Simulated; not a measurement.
CdS

Input

```
crystal:
  lattice:
    - [4.2611695877, 0.0, 0.0]
    - [-2.1305847939, 3.6902811128, 0.0]
    - [0.0, 0.0, 5.80417294]
  atoms:
    - { symbol: Cd, position: [0.0, 0.0, 0.44269192] }
    - { symbol: S, position: [0.6666666667, 0.3333333333, 0.43430808] }
hamiltonian:
  xc: r2scanh
  pseudopotentials: { kind: paw }
kpoints:
  mp_grid: { grid: [4, 4, 3] }
  band_path:
    path:
      - [[0.0, 0.0, 0.0], [0.5, 0.0, 0.0], [0.3333333333, 0.3333333333, 0.0], [0.0, 0.0, 0.0], [0.0, 0.0, 0.5], [0.5, 0.0, 0.5], [0.3333333333, 0.3333333333, 0.5], [0.0, 0.0, 0.5]]
      - [[0.5, 0.0, 0.5], [0.5, 0.0, 0.0]]
      - [[0.3333333333, 0.3333333333, 0.0], [0.3333333333, 0.3333333333, 0.5]]
    npoints: 4
scf:
  occupations: { method: fermi_dirac, width: 0.05 }
  n_extra_bands: 6
output:
  forces: true
  stress: true
  eigenvalues: true
  fatbands: false
  write_density: true
  write_potential: true
  elf: true
  volumetric_format: npy
```

Below, planes, directions and counts refer to the conventional cell (a = 4.26 Å, b = 4.26 Å, c = 5.80 Å, α = 90.00°, β = 90.00°, γ = 120.00°).

Space group P3m1; a cell that goes back to a database of computed crystals (as listed there, or changed since), not necessarily the ambient phase.

Method: Kohn-Sham DFT of a periodic cell, r2SCANh, built-in PAW.

The density is the valence pseudo-density of a PAW calculation; it isn't the true density close to the nuclei.

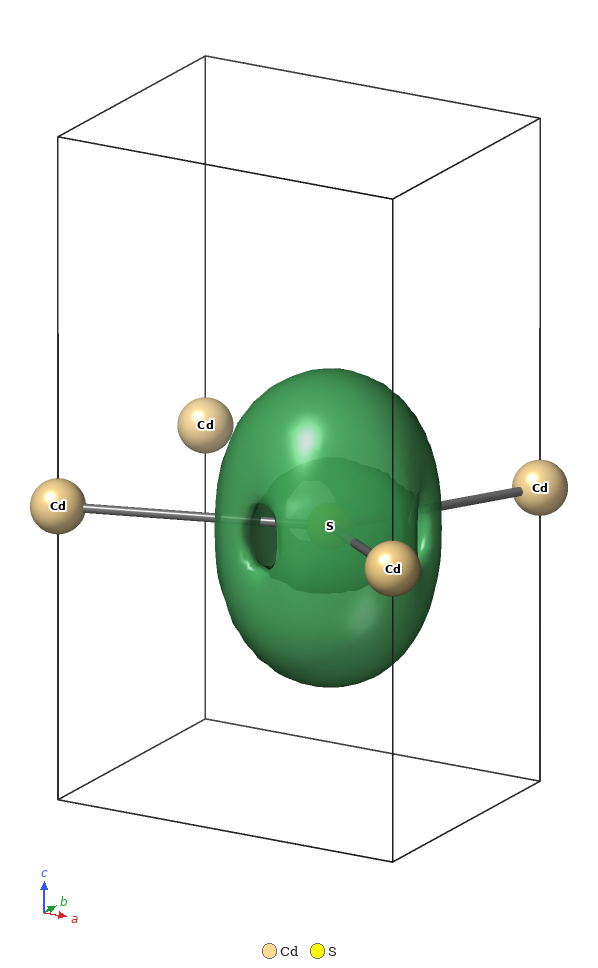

Figure 1. Isosurface of the electron localisation function at 0.8 (green), seen slightly off an axis. Only the valence region is drawn (cores and ρ < 0.01 e/Å³ removed). Sticks mark near contacts.

Question: Describe the localisation domains.

Answer: The ELF exceeds this value in one region wrapped around S (its valence shell), counted in one cell of 2 atoms. Any copies at cell faces, edges or corners count once. Along the contacts the grid gives the following. Cd–S (2.46 Å): the ELF peaks at about 0.85 in the valence shell of S, 0.8 Å from its nucleus, and is about 0.35 at the midpoint.

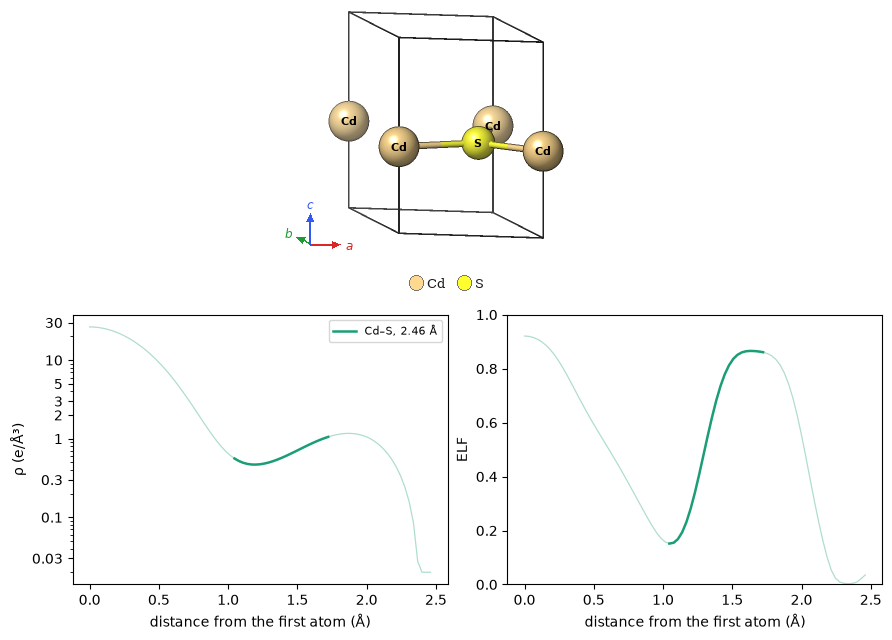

Figure 2. Valence pseudo-density and electron localisation function along straight lines between neighbouring atoms. Thin, pale parts lie inside the atomic spheres. The structure is drawn too.

Question: What can be read from the curves?

Answer: Cd–S (2.46 Å): the density is about 0.47 e/Å³ at the midpoint; the ELF peaks at about 0.85 in the valence shell of S, 0.8 Å from its nucleus, and is about 0.35 at the midpoint.

Question: Does the calculation make it a metal, or give it a gap?

Answer: It is gapped, with a Kohn–Sham gap of 2.5 eV at the computed k-points (the band edges may lie off the mesh, which would make the gap smaller).

Cost: the r2SCANh band structure behind this (2 atoms in its input) took 29 s of wall time on one NVIDIA H100 GPU, with 2 threads of AMD EPYC 7R13 (Zen 3). The host was shared, and the program was a development build.
